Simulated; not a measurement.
# Calculations on Ga5N4 and related structures

## 1. Relaxation

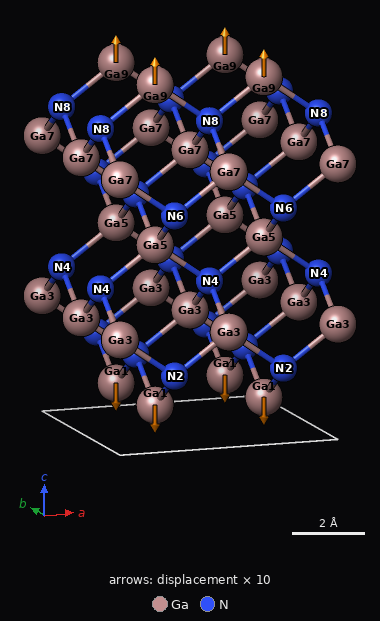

A relaxation of a slab of composition Ga5N4 (cut from the F-43m phase). The starting structure is drawn; orange arrows show the displacements, magnified 10 times.

A ball-and-stick model of the 2 × 2 repeat of the cell, outlined in the plane, without the vacuum, seen slightly off an axis.

Case: (1 0 0) slab, atoms relaxed. The slab is the (1 0 0) face of GaN.

Computed with DFT PBE, scalar-relativistic, plane waves, PAW.

Input
```yaml
crystal:
  lattice:
    - [3.2162589223, 0.0, 0.0]
    - [0.0, 3.2162589223, 0.0]
    - [0.0, 0.0, 24.096953976]
  atoms:
    - { symbol: Ga, position: [0.5, 0.5, 0.3112426578] }
    - { symbol: "N", position: [0.5, 0.0, 0.3584319933] }
    - { symbol: Ga, position: [0.0, 0.0, 0.4056213289] }
    - { symbol: "N", position: [0.0, 0.5, 0.4528106644] }
    - { symbol: Ga, position: [0.5, 0.5, 0.5] }
    - { symbol: "N", position: [0.5, 0.0, 0.5471893356] }
    - { symbol: Ga, position: [0.0, 0.0, 0.5943786711] }
    - { symbol: "N", position: [0.0, 0.5, 0.6415680067] }
    - { symbol: Ga, position: [0.5, 0.5, 0.6887573422] }
basis:
  ecutwfc: 420
kpoints:
  mp_grid: { grid: [8, 8, 1] }
hamiltonian:
  xc: pbe
scf:
  occupations: { method: gaussian, width: 0.05 }
output:
  forces: true
  eigenvalues: true
  write_density: true
  write_potential: true
  elf: true
  volumetric_format: npy
relax:
  adjacent_minimum: "off"
  f_tol: 0.02
  max_steps: 60
efield:
  axis: 3
  dipole_correction: true
  ramp_width: 0.04
```

Launched with:
```bash
dft run input.yaml --threads 1 --pin off --max-ram 2560MiB --backend cpu --events-out ev --progress --plain --runs-dir out
```

### What happened in the run?

After 2 accepted moves (3 points after the start) the energy has fallen by 67.5 meV per cell of the calculation. The largest force component goes from 0.87 to 0.017 eV/Å. 1 step only repeated the SCF at the same geometry. The largest moves, 0.083 Å, are those of Ga1 and Ga9. Ga9 goes along the normal (+c). By element the largest moves are Ga 0.083 Å, N 0.005 Å. The cell stays as it was. Near-neighbour distances that change, for instance: Ga1–N2 1.970 → 2.016 Å. Among the angles between lasting bonds that change: Ga9–N8–Ga9 109.5° → 105.8°, N8–Ga9–N8 109.5° → 105.8°. The run took 5 min on 1 thread of Intel(R) Xeon(R) Processor @ 2.50GHz (Skylake/Cascade Lake) (shared host), peak memory 0.58 GiB.

Limits of the set-up: the cell has an odd number of electrons but was run without spin polarisation.

## 2. Relaxation

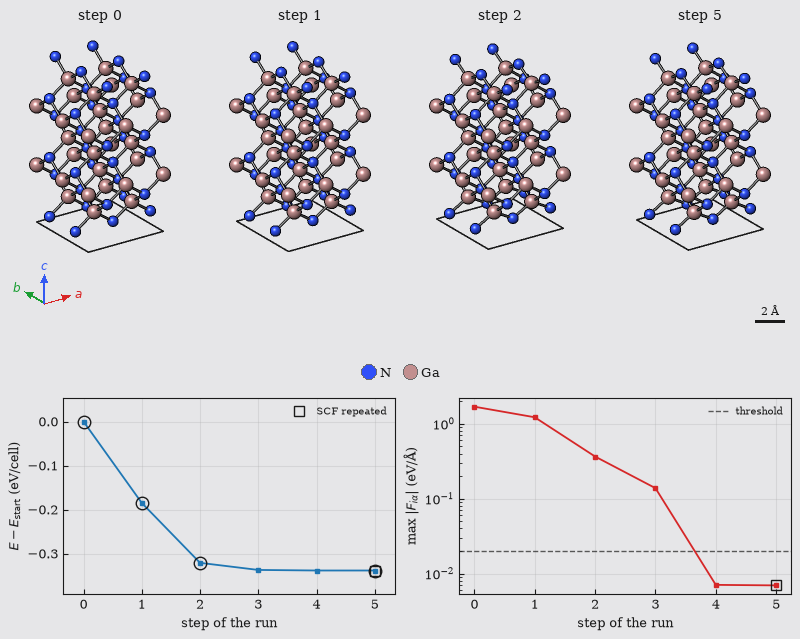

Frames of a relaxation of a slab of composition Ga₅N₆ (cut from the F-43m phase), marked on the history of the run. Style: ball-and-stick. Shown: the 2 × 2 repeat of the cell, outlined in the plane, without the vacuum, from a free direction.

Case: (1 0 0) slab, atoms relaxed. The slab is the (1 0 0) face of GaN.

Computed with an electronic-structure code, DFT PBE, scalar-relativistic, plane waves, PAW. Settings: plane-wave cutoff 420 eV; k-point mesh 8 × 8 × 1; occupations gaussian; smearing width 0.05 eV; no spin polarisation; dipole correction; atoms relaxed in a fixed cell; force threshold 0.02 eV/Å; at most 60 steps.

Q: What happens along the run?

A: The largest moves, 0.16 Å, are those of N atoms. Largest moves by element: N 0.16 Å, Ga 0.04 Å. The cell stays as it was. Some distances before and after: Ga–N 1.970 → 1.857 Å, Ga–N 1.970 → 2.013 Å, Ga–N 1.970 → 1.947 Å, Ga–N 1.970 → 1.977 Å. Among the angles between lasting bonds that change: N–Ga–N 109.5° → 120.0°, Ga–N–Ga 109.5° → 120.0°, Ga–N–Ga 109.5° → 106.1°. After 4 accepted moves (5 points after the start) the energy has fallen by 0.338 eV per cell of the calculation. The largest force component goes from 1.7 to 0.007 eV/Å. 1 step only repeated the SCF at the same geometry. The run took 8.8 min on 1 thread of Intel(R) Xeon(R) Processor @ 2.50GHz (Skylake/Cascade Lake), on a shared host, peak memory 0.65 GiB. From step 0 to 1: N atoms move most (0.06 Å), energy −0.185 eV per cell of the calculation. From step 1 to 2: N atoms move most (0.18 Å), energy −0.136 eV per cell of the calculation. From step 2 to 5: N atoms move most (0.07 Å), energy −17.4 meV per cell of the calculation.

Limits of the set-up: the cell has an odd number of electrons but was run without spin polarisation.

## 3. A change

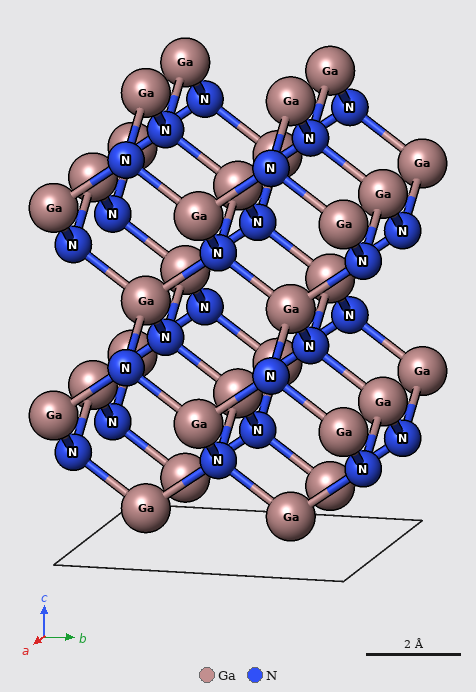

The starting point is a (1 0 0) slab of GaN as cut from the relaxed bulk. The picture is a ball-and-stick view of the 2 × 2 repeat of the cell, outlined in the plane, without the vacuum, seen slightly off an axis.

Method: DFT PBE, scalar-relativistic, plane waves, PAW. Settings: plane-wave cutoff 420 eV; occupations gaussian; no spin polarisation. The k-mesh is chosen for each cell (10×10×10, 8×8×1). Smearing widths differ between the runs.

The variant: The atoms of the slab are relaxed at the bulk's in-plane cell.

Input file:

The input is the one shown above.

Predict the response.

The slab isn't stoichiometric; relaxing it gains 0.053 J/m². The top spacing, between the Ga and N planes, goes from 1.14 to 1.22 Å (+6.9 %), the bottom one (Ga to N) from 1.14 to 1.22 Å (+6.9 %). The cell stays as it was. The largest moves relative to the structure's centre, 0.083 Å, are those of Ga1 and Ga9. Ga9 goes along the normal (+c). By element the largest moves are Ga 0.083 Å, N 0.005 Å. Some distances before and after: Ga–N 1.970 → 1.969 to 2.016 Å.

The changed structure in the same view:

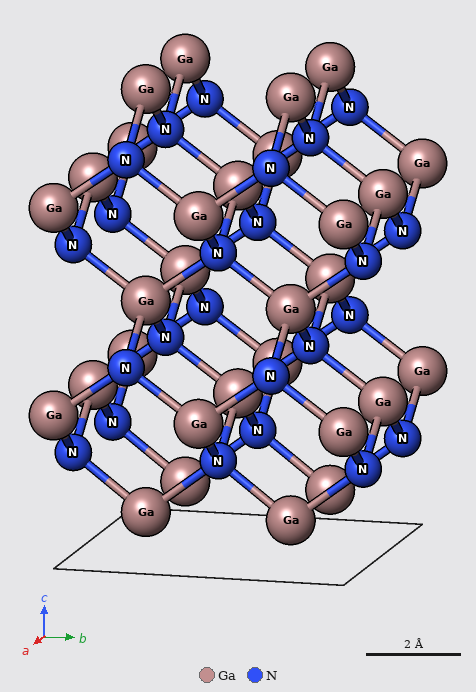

## 4. A change

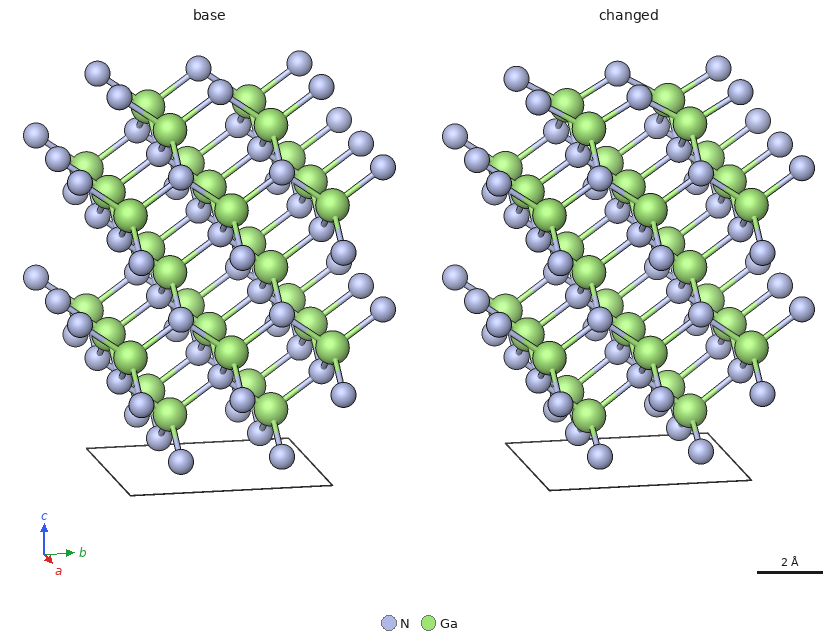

Left: a (1 0 0) slab of GaN as cut from the relaxed bulk. Right: the same structure after one change, at the same scale. A ball-and-stick model of the 2 × 2 repeat of the cell, outlined in the plane, without the vacuum, seen slightly off an axis.

The calculation used DFT PBE, scalar-relativistic, plane waves, PAW. (plane-wave cutoff 420 eV; occupations gaussian; no spin polarisation) The k-mesh is chosen for each cell (10×10×10, 8×8×1). Smearing widths differ between the runs.

The atoms of the slab are relaxed at the bulk's in-plane cell.

### How do the computed properties respond?

The slab isn't stoichiometric; relaxing it gains 0.262 J/m². The top spacing, between the N and Ga planes, goes from 1.14 to 0.93 Å (−18.3 %), the bottom one (N to Ga) from 1.14 to 0.93 Å (−18.3 %). The lattice vectors keep their values. The largest moves relative to the structure's centre, 0.16 Å, are those of N atoms. Largest moves by element: N 0.16 Å, Ga 0.04 Å. Some distances before and after: Ga–N 1.970 → 1.857 to 2.013 Å.
